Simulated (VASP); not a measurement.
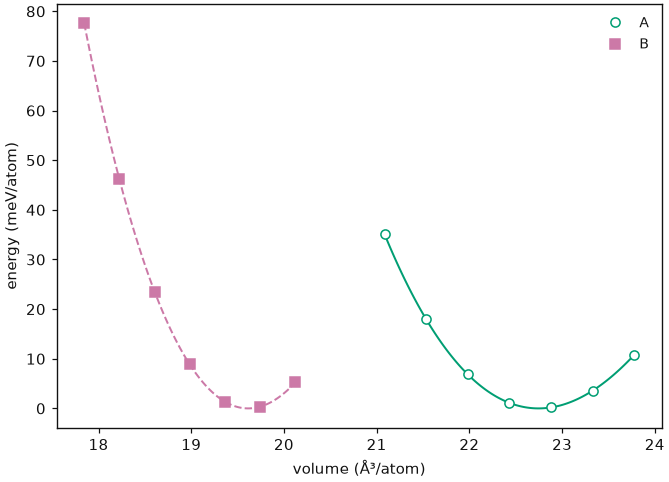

The figure compares two calculations of the energy against volume, each curve from its own zero. The first is for TaS₂, space group P-3m1 (No. 164).

The cell holds 3 atoms.

Method: plane-wave DFT, no spin polarisation; energies at scaled volumes of the given cell, shape and fractions fixed, counted from the fit's minimum, third-order Birch-Murnaghan fit (VASP 6.6.1). Level: PBEsol.

| setting | value |
| --- | --- |
| k mesh | 9×9×5 |
| occupations | Fermi–Dirac |
| smearing width | 0.05 eV |
| potentials | VASP PAW PBE potentials, recommended |
| wave cutoff | 520 eV |

In the second, Ta is replaced by Sn on all its sites, which gives SnS₂ in the same structure. The second calculation uses k mesh 8×8×5.

Q: Which of A and B is the second calculation, and what did the change do?

A: A. The equilibrium volume rises from 19.61 to 22.75 Å³/atom (+16 %) and the bulk modulus falls from 133 to 80 GPa (−40 %).

For both, limits of the calculation: the atomic fractions, and in a volume scan the shape, are frozen while scaling, which makes layered, chain and framework solids too stiff.

V0 and the bulk modulus come from third-order Birch–Murnaghan fits.

Wall time of the runs with 3 atoms in the input: PBEsol single point (2 runs), 36 to 42 s each; PBEsol equation of state (13 runs), 27 s to 5 min each. They ran on one MPI rank of Intel Xeon Platinum 8259CL (Skylake/Cascade Lake) or Intel Xeon Platinum 8488C (Sapphire Rapids). The times give a sense of scale, and aren't a controlled comparison. The hosts were shared, so the times are rough.
